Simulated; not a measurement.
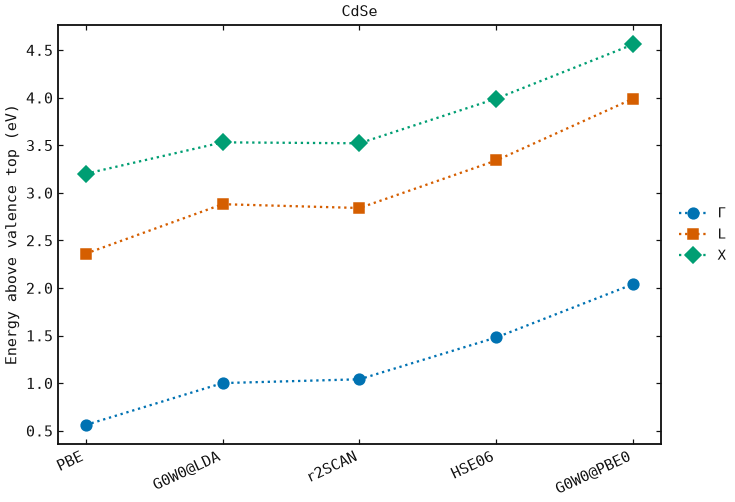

Lowest conduction level at each named k point, counted from the valence-band top at Γ, by several methods on one cell of zincblende CdSe, space group F-43m, 2 atoms in the primitive cell, relaxed with r2SCAN; cubic a = 6.136 Å. All runs are without spin-orbit coupling and carry no moments.

Q: How do the methods rank at Γ?

A: From low to high: PBE 0.56, G0W0@LDA 1.00, r2SCAN 1.04, HSE06 1.48, G0W0@PBE0 2.04 eV. Too close to rank are G0W0@LDA against r2SCAN (different meshes and cutoffs).

Q: Do the methods agree on which of these conduction levels is lowest?

A: Yes: all put it at Γ.

| method | program | Γ (eV) | L (eV) | X (eV) |
| --- | --- | --- | --- | --- |
| PBE | unnamed code | 0.56 | 2.36 | 3.20 |
| G0W0@LDA | unnamed code | 1.00 | 2.88 | 3.53 |
| r2SCAN | unnamed code | 1.04 | 2.84 | 3.52 |
| HSE06 | unnamed code | 1.48 | 3.34 | 3.99 |
| G0W0@PBE0 | unnamed code | 2.04 | 3.99 | 4.56 |

Settings. PBE: built-in PAW set, 8×8×8 k mesh, 420 eV cutoff, Fermi-Dirac smearing of 0.02 eV. G0W0@LDA: LDA, built-in PAW set, 4×4×4 k mesh, 420 eV cutoff, fixed occupations, G0W0 with empty bands 217, screening cutoff 140 eV and frequency treatment contour deformation. r2SCAN: built-in PAW set, 8×8×8 k mesh, 500 eV cutoff, fixed occupations. HSE06: built-in PAW set, 6×6×6 k mesh, 420 eV cutoff, fixed occupations. G0W0@PBE0: PBE0, built-in PAW set, 6×6×6 k mesh, 420 eV cutoff, fixed occupations, G0W0 with empty bands 427, screening cutoff 220 eV and frequency treatment contour deformation.

These are five of the 12 methods that were run on this cell. Spin-orbit coupling is left out, which matters for Se. The usual form of CdSe is wurtzite, though both occur. G0W0@LDA, r2SCAN, HSE06 and G0W0@PBE0: the PAW data sets were made with another functional. LDA, GGA and most meta-GGA functionals understate gaps. G0W0@LDA and G0W0@PBE0: the filled d shell of Cd makes GW gaps converge slowly, so they lie under their value at the basis limit. G0W0@LDA: the k mesh is coarse, so the values aren't converged. G0W0@LDA: the GW screening of so narrow a gap isn't settled on this k mesh. The GW runs differ in bands or cutoffs. The GW values are at finite bands, cutoffs and mesh, short of the basis limit.

Time and hardware: 5 timed runs behind this (inputs of 2 atoms) took 1.3 s to 1.9 min of wall time each (median 41 s), on 2 to 4 threads of AMD EPYC 7R13 (Zen 3) or Arm Neoverse V1, plus one NVIDIA H100 GPU for one of the runs. Among them: PBE single point, 1.3 s on 4 threads; r2SCAN single point, 3 s on 4 threads; HSE06 single point, 41 s on 4 threads. The times give a sense of scale, and aren't a controlled comparison. The hosts were shared, and the program was a development build.
